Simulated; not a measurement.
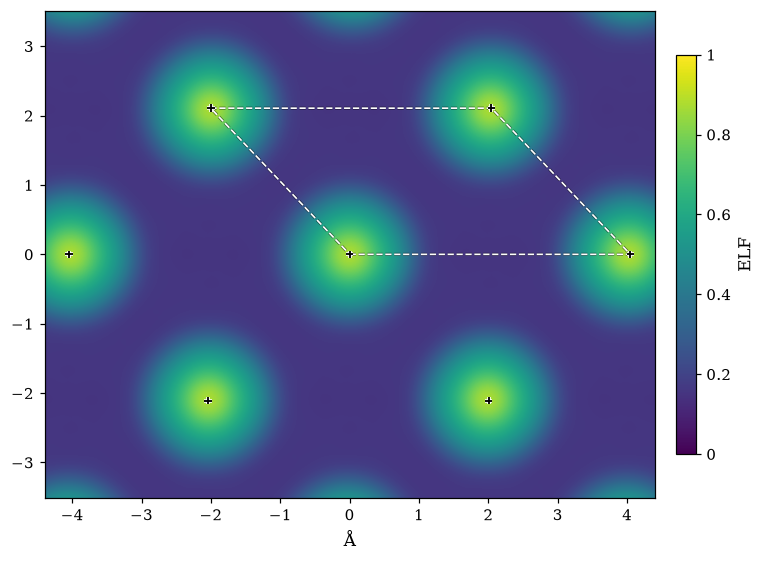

The ELF on a plane through atoms (crosses mark nuclei in the plane).

All numbers below come from DFT PBE, scalar-relativistic, plane waves, PAW.

Candidates:
A. Ag, a = 4.05 Å, b = 4.21 Å, c = 2.91 Å, α = 90.00°, β = 133.55°, γ = 90.00°. Space group C2/m; a structure from a database of computed crystals, not necessarily the ambient phase; changed on purpose from its base cell (band edges of the strained film's bulk).
B. W, a = 3.18 Å, b = 3.18 Å, c = 3.18 Å, α = 90.00°, β = 90.00°, γ = 90.00°. Space group Im-3m.
C. AlP, a = 3.89 Å, b = 3.89 Å, c = 9.54 Å, α = 90.00°, β = 90.00°, γ = 120.00°. Space group R3m; changed on purpose from its base cell (all Al atoms moved +0.050 Å, as atom 1 towards its neighbour atom 2 (P) at 2.385 A); not relaxed (largest force 0.5 eV/Å).

Which candidate gave the map?

Candidate A: Ag on the (010) plane of the conventional cell, which holds Ag. Ag–Ag (2.91 Å): the ELF is about 0.15 at the midpoint: no localised pair shows between them.

Wall time of the runs: PBE cell relaxation, 2.5 s on 4 threads; PBE single point (2 runs, 2 atoms), 2.8 to 4.8 s each on 1 to 4 threads. They ran on Arm Neoverse V1 or Arm Neoverse V2. This isn't a like-for-like benchmark. The hosts were shared, so the times are rough. The program was a development build.
